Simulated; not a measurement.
System: Zr, space group P6_3/mmc (No. 194).

Structure:
```
Zr
1.0
     3.23363    0.00000    0.00000
    -1.61681    2.80040    0.00000
     0.00000    0.00000    5.16749
Zr
2
Direct
  0.33333 0.66667 0.25000
  0.66667 0.33333 0.75000
```

Method: third-order Birch-Murnaghan fit to density functional energies at scaled volumes of the given relaxed cell, shape and atoms relaxed at each volume; energies count from the fitted minimum; plane waves with PAW datasets, Γ-centred k mesh. Level: PBE, no spin polarisation.

| setting | value |
| --- | --- |
| wave cutoff | 420 eV |
| k mesh | 18×18×8 |
| occupations | Gaussian |
| smearing width | 0.1 eV |

Describe the result: the energy above the minimum and pressure against volume. The volume takes the values 21.993, 22.695, 23.397, 24.099, 24.801 Å³/atom.

A third-order Birch–Murnaghan fit gives V0 = 23.40 Å³/atom, B0 = 93.5 GPa and B′ = 3.1. The energy above the minimum is 26.9 meV/atom at volume 21.993 Å³/atom and 22.6 meV/atom at 24.801 Å³/atom; the lowest computed point is at volume 23.397 Å³/atom (0.0 meV/atom). The pressure falls from 6.36 GPa at volume 21.993 Å³/atom to −4.97 GPa at 24.801 Å³/atom, and changes sign near 23.39 Å³/atom. The solid is metallic at every point.

```tsv
volume (Å³/atom)	energy above the minimum (meV/atom)	pressure (GPa)
21.993	26.9	6.36
22.695	6.5	2.97
23.397	0.0	-0.01
24.099	5.8	-2.65
24.801	22.6	-4.97
```

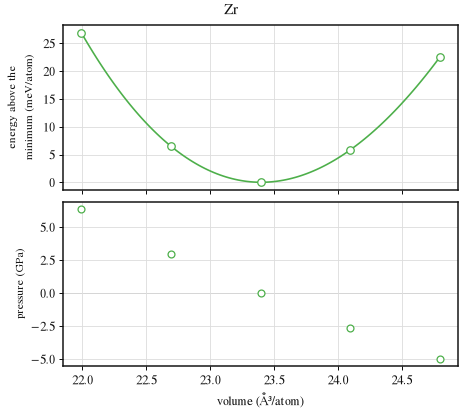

Wall times with 2 atoms in the input, where recorded: PBE cell relaxation, 11 s on 2 threads of Arm Neoverse V1; PBE fixed-volume relaxation (4 runs), 16 to 18 s each on one thread of Arm Neoverse V2. Launch command of the longest: `dft run input.yaml --threads 1 --pin off --max-ram 2560MiB --backend cpu --events-out ev --progress --plain --runs-dir out`. Each time covers all that its run computed. The hosts were shared, so the times are rough. The program was a development build.
